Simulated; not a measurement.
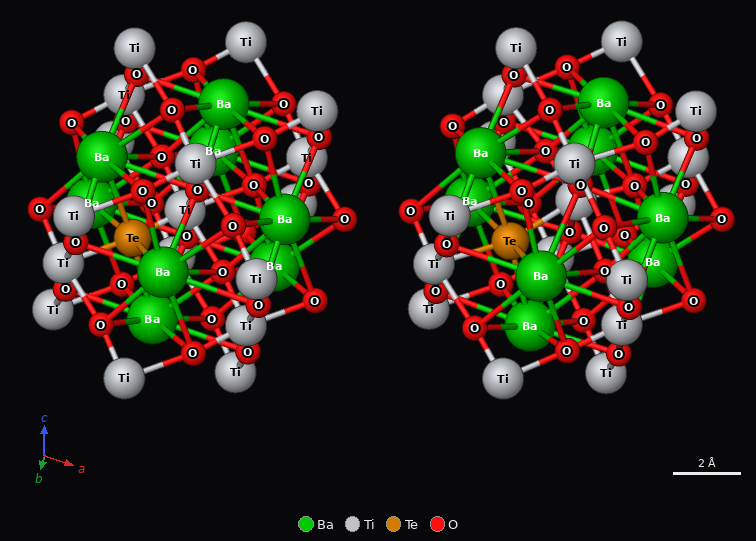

Two geometries of a defect cell of composition Ba₆Ti₆TeO₁₇, drawn at one scale. One is the start of a relaxation, the other its converged end. Style: ball-and-stick. Shown: the atoms within 5.8 Å of the atom that moves most (axes of the conventional cell (2 times the calculation's cell) (origin shifted)), from a free direction. Lengths and directions refer to the drawn axes.

All numbers below come from an electronic-structure code, DFT PBE, scalar-relativistic, plane waves, PAW. Settings: plane-wave cutoff 420 eV; k-point mesh 2 × 2 × 2; occupations gaussian; smearing width 0.02 eV; mesh shifted by (0.5, 0.5, 0.5); no spin polarisation; atoms relaxed in a fixed cell; force threshold 0.03 eV/Å; at most 40 steps.

Which geometry has the lower energy?

The right one is the relaxed one. The energy falls by 8.438 eV per cell of the calculation in 8 accepted moves (9 points after the start). Largest force component: 23 eV/Å at the start, 0.016 eV/Å at the end. The line search rejected the trial step at point 4 of the run, counted from 0. A Ti atom moves most: 0.52 Å along [2 0 3]. Largest moves by element: Ti 0.52 Å, O 0.26 Å, Ba 0.23 Å, Te 0.10 Å. The lattice vectors keep their values. Among the contacts that change: Ba–Ti 3.508 → 4.107 Å, Te–Ti 1.846 → 2.422 Å, O–Ti 2.269 → 1.850 Å, Ba–O 2.894 → 3.261 Å. Among the angles between lasting bonds that change: O–Ti–O 89.7° → 103.9°, Te–Ti–O 89.7° → 76.6°, Ba–O–Ba 85.9° → 97.9°. Cost: 60 s on 8 threads of Arm Neoverse V1, with other jobs on the host, peak memory 1.3 GiB.

Limits of the set-up: the periodic images lie only 7.1 Å apart, so the values are limited by the cell's size.
